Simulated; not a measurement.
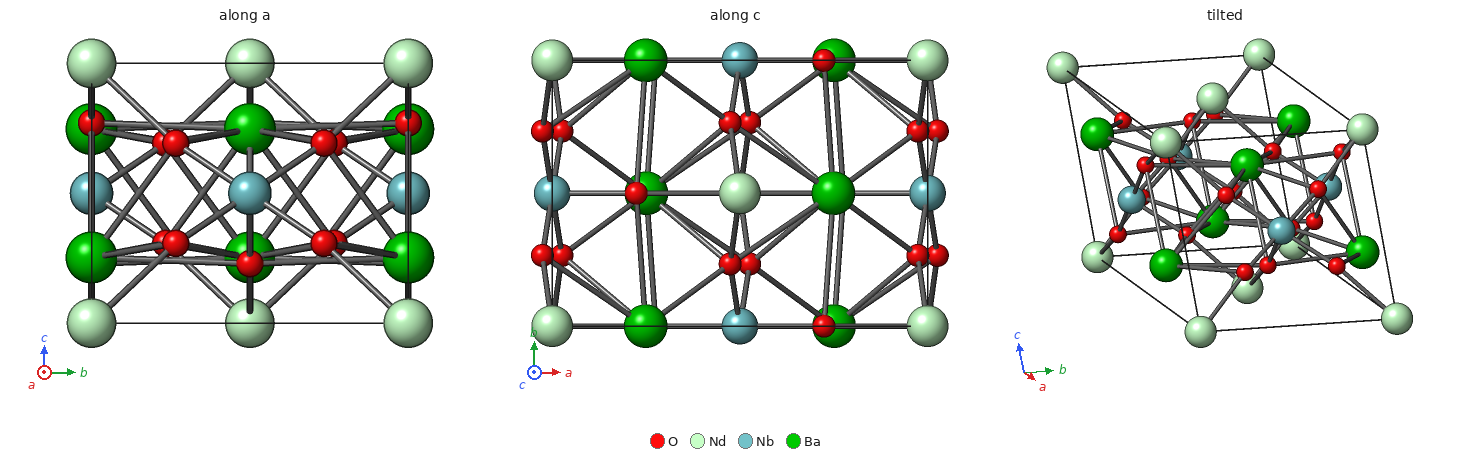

Ball-and-stick drawing of the structure, looking along the a axis, along the c axis and slightly off an axis. The conventional unit cell is drawn as a box.

The cell is given by a = 10.617 Å, b = 6.130 Å, c = 6.165 Å, α = 90.00°, β = 125.36°, γ = 90.00°.

Q: What is the formula unit?

A: Ba2NdNbO6. The cell holds 4 Ba, 2 Nd, 2 Nb, 12 O, counting shared atoms by their share.

Q: Identify the Bravais lattice.

A: Base-centred monoclinic.

Q: Which of the 230 space groups is it?

A: C2/m (No. 12), with O on 8j, Nd on 2a, O on 4i, Nb on 2d and Ba on 4i.

Q: How far does the bonding extend?

A: The bonds build a three-dimensional framework.

The structure is a structure as deposited in the Crystallography Open Database, scaled to 104.3 % of the listed volume; no relaxation was done. It was run through an electronic-structure code as a DFT input.

Time and hardware: the run behind this (10 atoms in its input) took 4.6 min of wall time on 2 threads (processor not recorded). The program was a development build.
